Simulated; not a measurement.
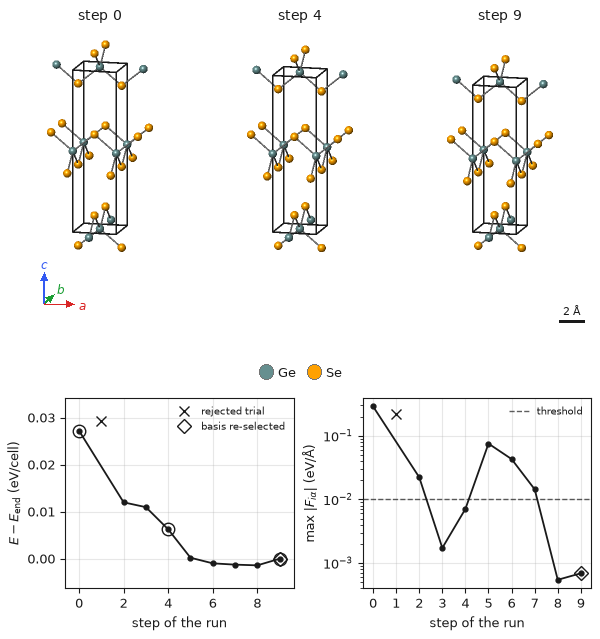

Frames of a relaxation of crystalline GeSe2 (a generated structure, set up in P4_2/nmc), marked on the history of the run. Style: ball-and-stick. Shown: the cell of the calculation, slightly off an axis.

Case: S → Se on all its sites, cell and atoms relaxed.

Method: DFT PBE, scalar-relativistic, plane waves, PAW. Set-up: plane-wave cutoff 420 eV; k-point mesh 10 × 10 × 4; occupations gaussian; smearing width 0.01 eV; no spin polarisation; cell and atoms relaxed; force threshold 0.01 eV/Å; at most 60 steps.

Describe the path.

The largest moves relative to the cell, 0.17 Å, are those of Se atoms. Ge stays in place. Cell: a = b 3.723 → 3.725 Å (+0.1 %), c 13.751 → 12.475 Å (−9.3 %). Volume −9.2 %. Near-neighbour distances that change, for instance: Ge–Se 2.395 → 2.412 Å. The space group stays P4_2/nmc (No. 137). The energy falls by 27.2 meV per cell of the calculation in 7 accepted moves (9 points after the start). The largest force component goes from 0.29 to 0.00069 eV/Å. The pressure goes from 0.65 to 0.00 GPa. The line search rejected the trial step at point 1 of the run, counted from 0. At 1 point the geometry stayed and the basis and grid were re-selected for the new cell (energy shift of 1.4 meV per cell of the calculation at most each time). Energy changes below include the shifts from bases selected anew. From step 0 to 4: Se atoms move most (0.08 Å), volume −3.6 %, energy −20.9 meV per cell of the calculation. From step 4 to 9: Se atoms move most (0.09 Å), volume −5.8 %, energy −6.3 meV per cell of the calculation.

Timing: the PBE cell relaxation behind this (6 atoms in its input) took 12 min (wall time) on one thread of Arm Neoverse N1, with a peak memory of 0.73 GiB. The command was `dft run input.yaml --threads 1 --pin off --max-ram 2560MiB --backend cpu --events-out ev --progress --plain --runs-dir out`. The host was shared, so the time is rough. The program was a development build.
